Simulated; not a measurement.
**A Fermi-surface study of NbSiAs (space group P4/nmm, No. 129)**

Input

```yaml
crystal:
  lattice:
    - [3.4908, 0.0, 0.0]
    - [0.0, 3.4908, 0.0]
    - [0.0, 0.0, 7.8992]
  atoms:
    - { symbol: Nb, position: [0.5, 0.0, 0.2558] }
    - { symbol: Nb, position: [0.0, 0.5, 0.7442] }
    - { symbol: Si, position: [0.0, 0.0, 0.0] }
    - { symbol: Si, position: [0.5, 0.5, 0.0] }
    - { symbol: As, position: [0.5, 0.0, 0.6117] }
    - { symbol: As, position: [0.0, 0.5, 0.3883] }
basis:
  ecutwfc: 420
kpoints:
  mp_grid: { grid: [12, 12, 6] }
hamiltonian:
  xc: pbe
  pseudopotentials: { kind: paw }
scf:
  occupations: { method: gaussian, width: 0.05 }
output:
  forces: true
  eigenvalues: true
  eigenstates:
    nscf_kmesh: { grid: [30, 30, 14] }
    top_band: c6
    de_dk: true
    localisation: true
  stress: true
checkpoint:
  write: ck
  compress: false
  write_wavefunctions: false
  write_every: 100000
```

Command:

```sh
dft run input.yaml --threads 2 --pin off --max-ram 5120MiB --backend cpu --events-out ev --progress --plain --runs-dir out
```

Computed with DFT PBE, scalar-relativistic, plane waves, PAW; levels and slopes on a dense k mesh at the converged density. No spin polarisation. The levels come from a k mesh of 30×30×14 points. Unrelaxed database geometry (largest force 0.3 eV/Å).

### 1. The sheets

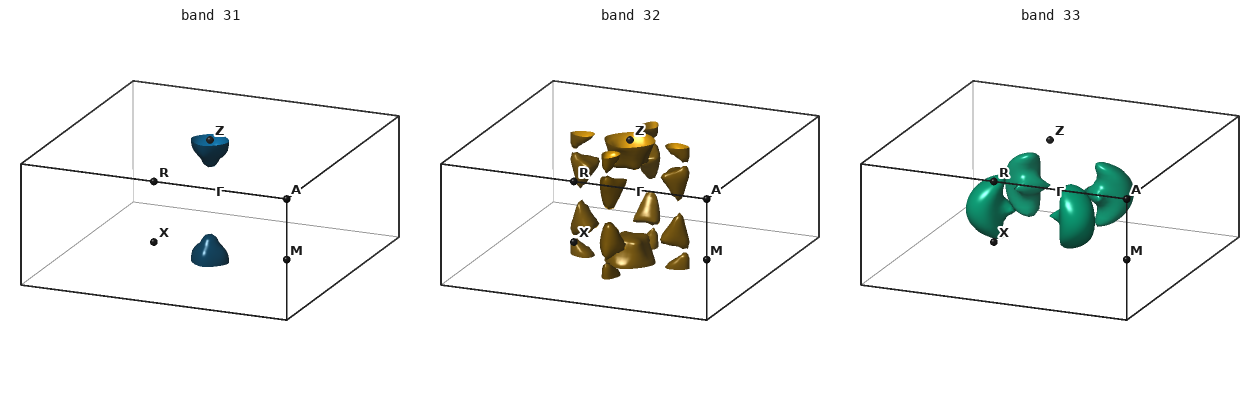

The figure shows the computed Fermi surface of this crystal. Each panel holds one band. The brighter face of a sheet looks towards empty states.

**What does each sheet look like, and where are the electron and hole pockets?**

Three bands cross the Fermi level; this is a three-dimensional metal.

Band 31: one hole pocket centred at Z (0.34 % of the zone).
Band 32: one hole pocket centred at Z (0.66 % of the zone), eight hole pockets away from the named points and lines (each 0.10 % of the zone) and four hole pockets on the Z–R line, no more than about three mesh steps wide (each 0.06 % of the zone).
Band 33: four electron pockets on the M–Γ line (each 0.50 % of the zone).
A pocket cut by a face of the zone is counted once with the part on the opposite face.
The shape of the surface of band 32 changes its kind within 0.06 eV of this level, so small parts may appear, vanish, join or separate.

**How large are the density of states and the plasma frequency?**

The density of states at the Fermi level is 1.1 states/eV per primitive cell. The intraband plasma frequencies along the cartesian axes x, y and z of the cell as given are 2.0, 2.0 and 1.8 eV.

### 2. Weight on the atoms

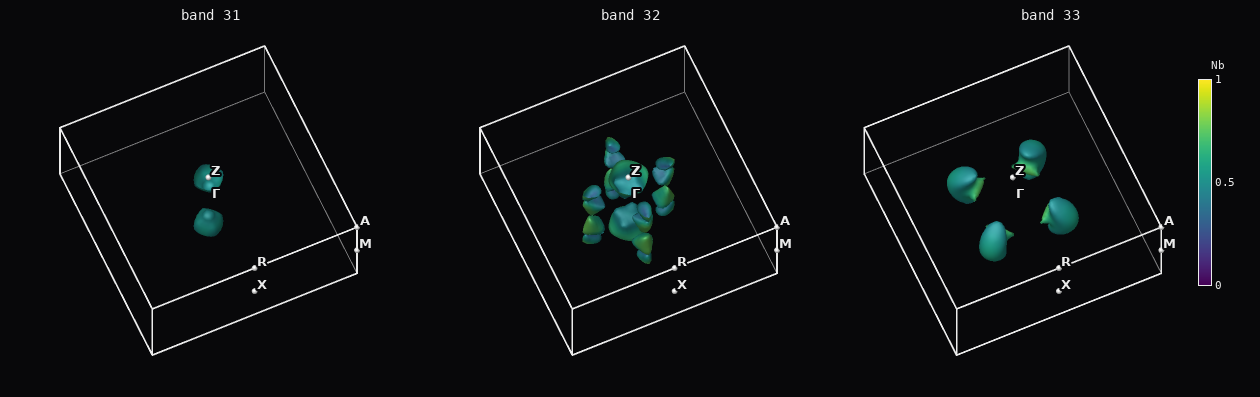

Fermi surface of this crystal, coloured by the weight of the states on Nb (Voronoi cells).

**How much Nb character do the sheets have, and what else?**

Band 31: Nb (52 %), As (39 %) and Si (9 %). Band 32: Nb (60 %), As (25 %) and Si (15 %). Band 33: Nb (58 %), As (24 %) and Si (18 %).

### 3. Cuts and bands

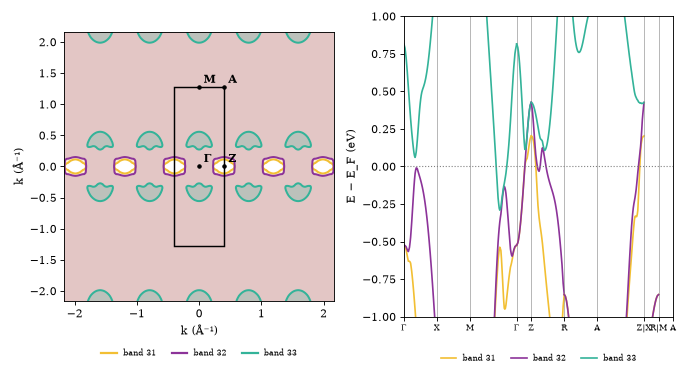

This crystal: cut through the Fermi surface in the plane through Γ, Z and M, filled states shaded, and the bands that cross the Fermi level.

**Give each band's level at the labelled points, in eV from the Fermi level.**

```
   band      Γ      Z      M      A      R      X
band 31  −0.52  +0.20  below  below  −0.85  below
band 32  −0.52  +0.43  below  below  −0.85  below
band 33  +0.81  +0.43  above  above  above  above
```

Negative values are filled states; "above" and "below" lie outside the plotted window.

Spin-orbit coupling is left out; with Nb it can split, shift or remove sheets. Necks and pockets thinner than about two mesh steps aren't resolved, so separate pockets may in truth be joined.

Cost: 3 min on 2 threads of Arm Neoverse N1 (shared host), peak memory 1.8 GiB.
